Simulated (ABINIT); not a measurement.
System: SnS$_{2}$, space group P6_3mc, 6 atoms in the cell.

```xyz
6
Lattice="3.6758 0.0000 0.0000 -1.8379 3.1834 0.0000 0.0000 0.0000 12.3389" Properties=species:S:1:pos:R:3 pbc="T T T"
Sn    1.8379    1.0611    1.5425
Sn    0.0000    2.1223    7.7120
S     0.0000    0.0000    6.2508
S     0.0000    0.0000    0.0813
S     0.0000    2.1223    3.0034
S     1.8379    1.0611    9.1728
```

Method: r2SCAN, JTH PAW PBE v2.0, no spin polarisation, no spin-orbit coupling, 5×5×2 k mesh, 707 eV cutoff (ABINIT 10.8.3 (patched build)).

Predict the main features of the band structure. The path is Γ–M–K–Γ–A–L–H–A.

The material is gapped. The gap along this path is 1.71 eV and indirect, from the valence-band top between K and Γ to the conduction-band bottom at M; the smallest direct gap is 1.94 eV, at M. At Γ the top valence band lies only 0.07 eV lower. The top valence band spans 0.7 eV and the lowest conduction band 1.7 eV. The direct gaps are 3.17 eV at A, 2.25 eV at L and 3.40 eV at K.

The PAW data sets were made with another functional. Spin-orbit coupling is left out, which matters for Sn. LDA, GGA and most meta-GGA functionals understate gaps. The usual form of SnS2 is the layered CdI2 type.

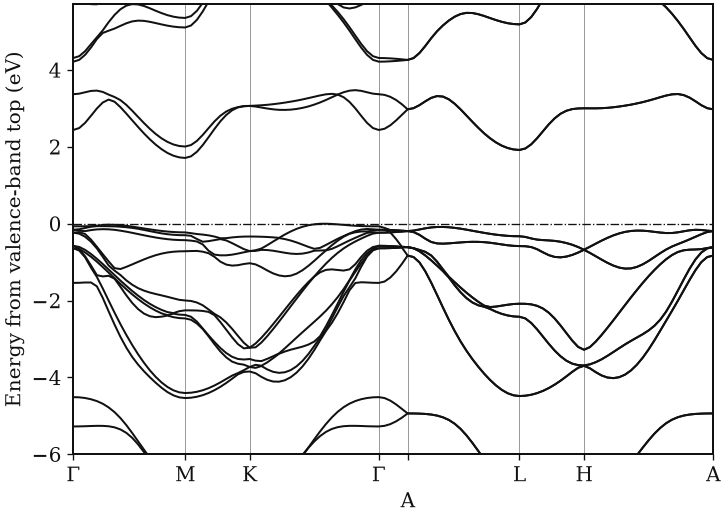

Band structure. Energies are counted from the top of the valence band. The path runs straight from each named point to the next.
